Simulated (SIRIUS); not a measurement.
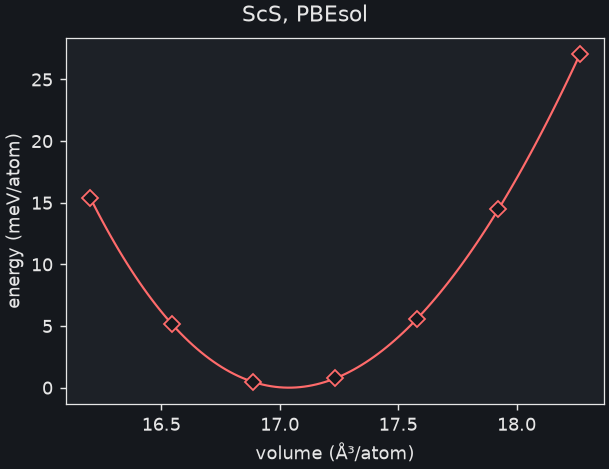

Plotted: energy against volume for ScS, space group Fm-3m (No. 225).

Cell as given: a = 3.653 Å, b = 3.653 Å, c = 3.653 Å, α = 60.00°, β = 60.00°, γ = 60.00°; 2 atoms.

How it was computed, with SIRIUS 7.12.0: all-electron LAPW DFT, no spin polarisation; energies at scaled volumes of the given cell, shape and fractions fixed, counted from the fit's minimum, third-order Birch-Murnaghan fit. Level: PBEsol.

- k mesh: 9×9×9
- occupations: Fermi–Dirac
- smearing width: 0.05 eV
- potentials: all electron FP LAPW
- program settings: basis apw+lo standard, gk cutoff 3.67 1/bohr, pw cutoff 20 1/bohr

This calculation gives: equilibrium volume 17.04 Å³/atom and bulk modulus 110 GPa.

Now Sc is replaced by Sn on all its sites, which gives SnS in the same structure. The second calculation uses k mesh 8×8×8. How do these quantities change?

The equilibrium volume rises from 17.04 to 23.63 Å³/atom (+39 %) and the bulk modulus falls from 110 to 63 GPa (−43 %).

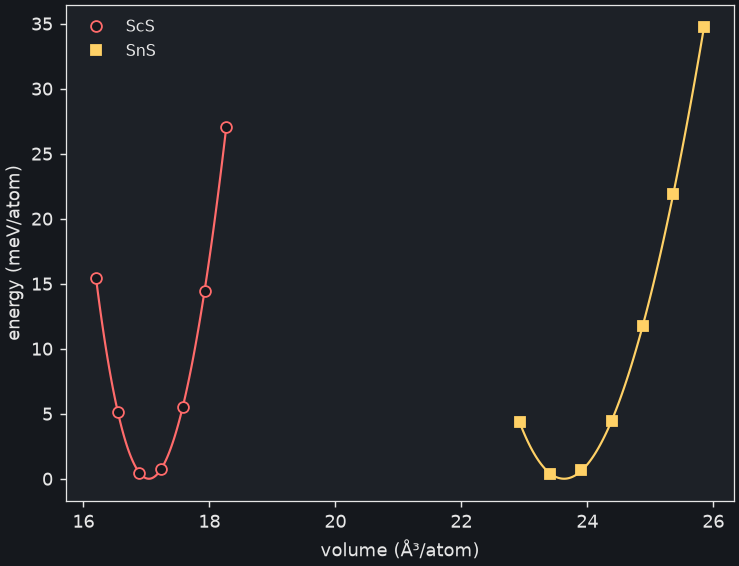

The two results together.

V0 and the bulk modulus come from third-order Birch–Murnaghan fits.

Of two timed runs behind this (PBEsol equation of state; inputs of 2 atoms), the shorter took 3.6 min of wall time and the longer 6.1 min, on one thread of Arm Neoverse V1 or Arm Neoverse V2. The hosts were shared, so the times are rough.
